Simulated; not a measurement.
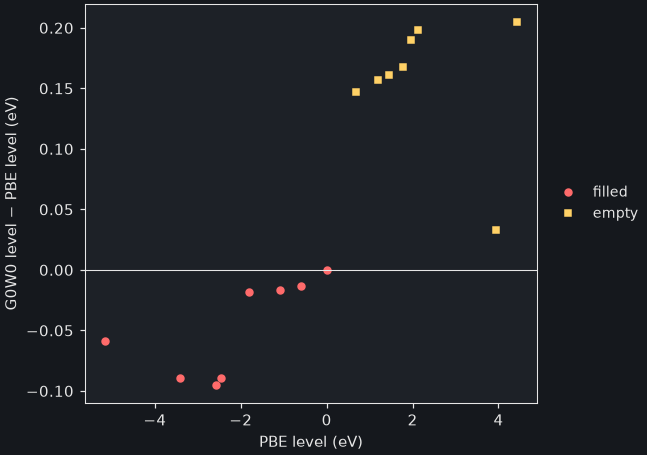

Change of each level from PBE to G0W0 against its PBE energy, both sets counted from their own valence top.

System: rocksalt SnS, space group Fm-3m, 2 atoms in the primitive cell, relaxed with r2SCAN+rVV10; cubic a = 5.777 Å. Starting point: PBE, built-in PAW set, no spin polarisation, no spin-orbit coupling, 4×4×4 k mesh, 420 eV cutoff, fixed occupations. Many-body step: G0W0 with empty bands 143, screening cutoff 120 eV and frequency treatment contour deformation.

### By how much does the gap open?

Over the k points that were corrected, the smallest gap goes from 0.67 eV in PBE (direct at L) to 0.82 eV in G0W0 (direct at L), a change of +0.15 eV (+22 %).

### Is the valence band stretched or squeezed?

Down to 5.2 eV under the top, the filled levels keep their spacing within a few percent.

### What are the quasiparticle weights at the band edges?

The quasiparticle weight (renormalisation factor) lies between 0.65 and 0.74 for the top filled and first empty levels.

| k point | PBE direct gap (eV) | G0W0 direct gap (eV) |
| --- | --- | --- |
| L | 0.67 | 0.82 |
| (0.00, 0.25, −0.25) | 1.80 | 1.97 |
| W | 2.88 | 3.06 |

The k mesh is coarse (spacing up to 0.47 Å⁻¹), so the values aren't converged. The GW screening of so narrow a gap isn't settled on this k mesh. Spin-orbit coupling is left out, which matters for Sn. The usual form of SnS is layered orthorhombic. Bands, cutoffs and mesh are finite, so these values aren't at the basis limit.

Run time: the run behind this (2 atoms in its input) needed 7.9 s (wall time) on 2 threads (processor not recorded). Launch command: `dft run input.yaml --threads 2 --pin off --max-ram 2211MiB --backend cpu --events-out ev --progress --plain --runs-dir out`. The program was a development build.
